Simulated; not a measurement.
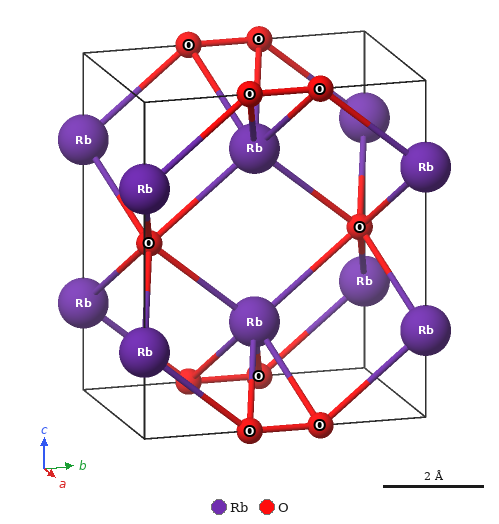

Shown here is a ball-and-stick view of the crystal, taken slightly off an axis. The outline marks the conventional unit cell.

RbO, space group Immm (No. 71), a = 4.15 Å, b = 5.93 Å, c = 7.01 Å, α = 90.00°, β = 90.00°, γ = 90.00°.

Computational set-up: DFT, PBEsol, plane waves, PAW, wavefunction cutoff 420 eV, k-points about 0.23 Å⁻¹ apart, Fermi-Dirac smearing of 0.03 eV, no spin polarisation.

Question: Classify it as metallic or gapped, with the value.

Answer: A semiconductor at this level, with a gap of 1.82 eV, indirect; the smallest direct gap is 1.95 eV.

Question: What pressure does the calculation give for this cell?

Answer: The computed pressure is 0.0 GPa, close to zero.

The structure comes from a structure listed in the Materials Project. Earlier steps of the study may have refined or changed the cell and positions. A calculation with the program used it as input.

The PBEsol single point behind this (4 atoms in its input) took 3.3 s of wall time on 2 threads of AMD EPYC 7R13 (Zen 3), with a peak memory of 0.63 GiB. The host was shared, so the time is rough. The program was a development build.
